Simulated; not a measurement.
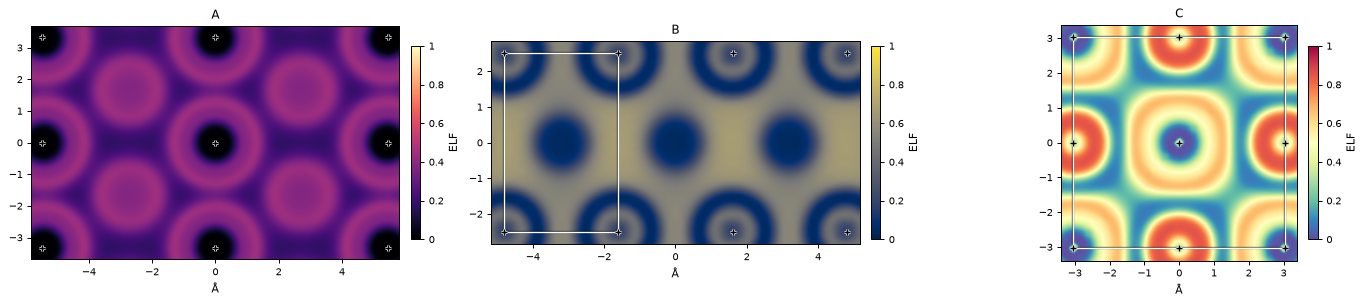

The electron localisation function of 3 systems, each on a plane through atoms (crosses mark nuclei in the plane).

The calculation used Kohn-Sham DFT of a periodic cell, PBEsol, built-in PAW.

System 1: YTe, the (100) plane of the conventional cell. Space group Fm-3m.

System 2: Sb, the (11̄0) plane of the standardised cell. Space group P2₁/m; a cell that goes back to a database of computed crystals (as listed there, or changed since), not necessarily the ambient phase.

```xyz
4
Lattice="1.6918 2.9135 0.0000 -5.0173 2.8800 0.0000 0.0000 0.0000 5.4702" Properties=species:S:1:pos:R:3 pbc="T T T"
Sb   -1.6724    0.9600    1.3675
Sb   -3.3351    3.8567    1.3675
Sb   -3.3449    1.9200    4.1026
Sb    0.0097    1.9367    4.1026
```

System 3: Mg, the (100) plane of the conventional cell. Space group P6₃/mmc.

```
CELL_PARAMETERS angstrom
3.20930 0.00000 0.00000
-1.60465 2.77934 0.00000
0.00000 0.00000 5.00189
ATOMIC_POSITIONS crystal
Mg 0.66667 0.33333 0.75000
Mg 0.33333 0.66667 0.25000
```

Which map belongs to which system?

Panel A is system 2, Sb: the plane holds Sb. Sb–Sb (3.34 Å): the ELF is about 0.35 at the midpoint. Panel B is system 3, Mg: the plane holds Mg. Mg–Mg (3.21 Å): the ELF reaches about 0.55 near the midpoint. Panel C is system 1, YTe: the plane holds Te and Y. Y–Te (3.04 Å): the ELF peaks at about 0.65 in the valence shell of Te, 1.3 Å from its nucleus, and is about 0.35 at the midpoint.

Timing: 3 timed runs behind this (PBEsol band structure; inputs of 2 atoms) took 2.1 to 6.4 s of wall time each, on 2 threads of Arm Neoverse V1. Launch command: `dft run input.yaml --threads 2 --pin off --max-ram 5632MiB --backend cpu --events-out ev --progress --plain --runs-dir out`. The hosts were shared with other jobs. The program was a development build.
